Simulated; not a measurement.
ZrO2

Input file:

```
crystal:
  lattice:
    - [-1.9728622657, 1.9994550174, 5.448558369]
    - [1.9728622657, -1.9994550174, 5.448558369]
    - [1.9728622657, 1.9994550174, -5.448558369]
  atoms:
    - { symbol: Zr, position: [0.0, 0.0, 0.0] }
    - { symbol: Zr, position: [0.75, 0.25, 0.5] }
    - { symbol: O, position: [0.7986006751, 0.7986006751, 0.0] }
    - { symbol: O, position: [0.2013993249, 0.2013993249, 0.0] }
    - { symbol: O, position: [0.9513993249, 0.4513993249, 0.5] }
    - { symbol: O, position: [0.5486006751, 0.0486006751, 0.5] }
basis:
  ecutwfc: 520.0
kpoints:
  mp_grid: { grid: [8, 8, 8] }
hamiltonian:
  xc: pbesol
  pseudopotentials: { kind: paw }
scf:
  occupations: { method: gaussian, width: 0.05 }
output:
  forces: true
  stress: true
  eigenvalues: true
  write_density: true
  write_potential: true
  elf: true
  volumetric_format: npy
```

Command:

```sh
dft run input.yaml --threads 2 --pin off --max-ram 4096MiB --backend cpu --events-out ev --progress --plain --runs-dir out
```

Below, planes, directions and counts refer to the conventional cell (a = 3.95 Å, b = 4.00 Å, c = 10.90 Å, α = 90.00°, β = 90.00°, γ = 90.00°).

Space group Imma; a structure from a database of computed crystals, not necessarily the ambient phase; changed on purpose from its base cell (normal strain along x -0.0133, normal strain along z +0.0233); not relaxed (largest force 0.4 eV/Å).

Method: DFT PBEsol, scalar-relativistic, plane waves, PAW.

Core electrons are frozen (PAW), and the valence fields are smoothed inside the atomic spheres.

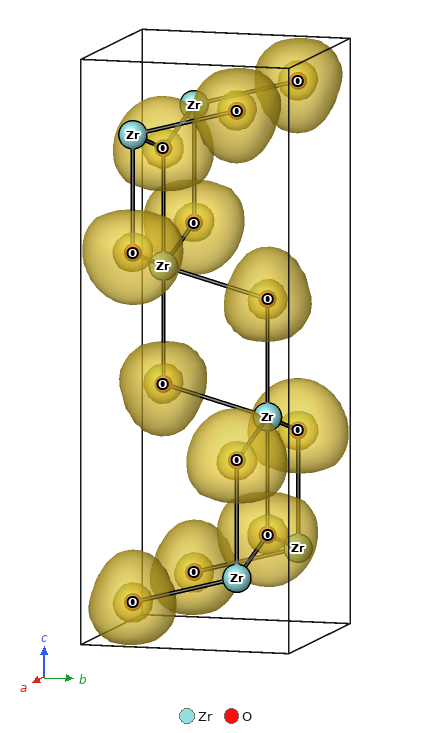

Figure 1. Isosurface of the ELF at 0.7 (yellow), seen slightly off an axis. Core shells and regions of very low density are left out. Sticks mark near contacts.

Where are the electrons localised?

Answer. At this value the surface marks out eight regions wrapped around O (the valence shell of each), counted in one cell of 12 atoms. Regions shared between cells count once. Along the contacts the grid gives the following. Zr–O (2.04 Å): the ELF peaks at about 0.80 in the valence shell of O, 0.6 Å from its nucleus, and drops to about 0.25 between the two atoms: no localised pair shows between them. Zr–O (2.19 Å): the ELF peaks at about 0.80 in the valence shell of O, 0.6 Å from its nucleus, and drops to about 0.20 between the two atoms: no shared electron pair shows on this line.

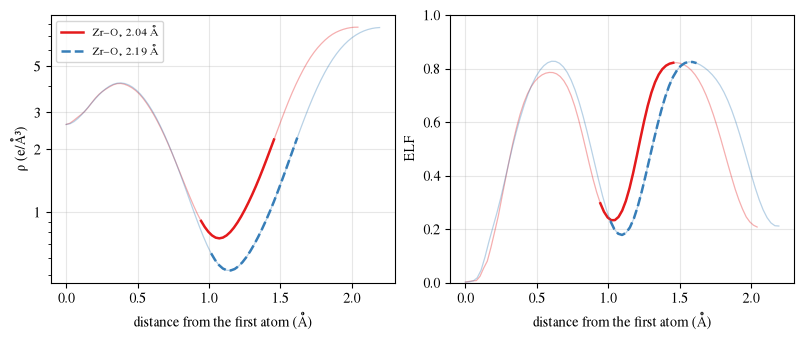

Figure 2. Valence charge density (pseudo) and electron localisation function along straight lines between neighbouring atoms. Thin, pale parts lie inside the atomic spheres.

Compare the contacts.

Answer. Zr–O (2.04 Å): ρ is about 0.77 e/Å³ halfway; the ELF peaks at about 0.80 in the valence shell of O, 0.6 Å from its nucleus, and drops to about 0.25 between the two atoms: no shared electron pair shows on this line.
Zr–O (2.19 Å): ρ is about 0.54 e/Å³ halfway; the ELF peaks at about 0.80 in the valence shell of O, 0.6 Å from its nucleus, and drops to about 0.20 between the two atoms; no localised pair shows between them.

Does the calculation make it a metal, or give it a gap?

Answer. It is gapped, with a Kohn–Sham gap of 4.0 eV at the computed k-points, an upper bound to the gap of this method.

Run time: the PBEsol single point behind this (6 atoms in its input) needed 25 s (wall time) on 2 threads of Arm Neoverse N1, with a peak memory of 0.57 GiB. The host was shared with other jobs. The program was a development build.
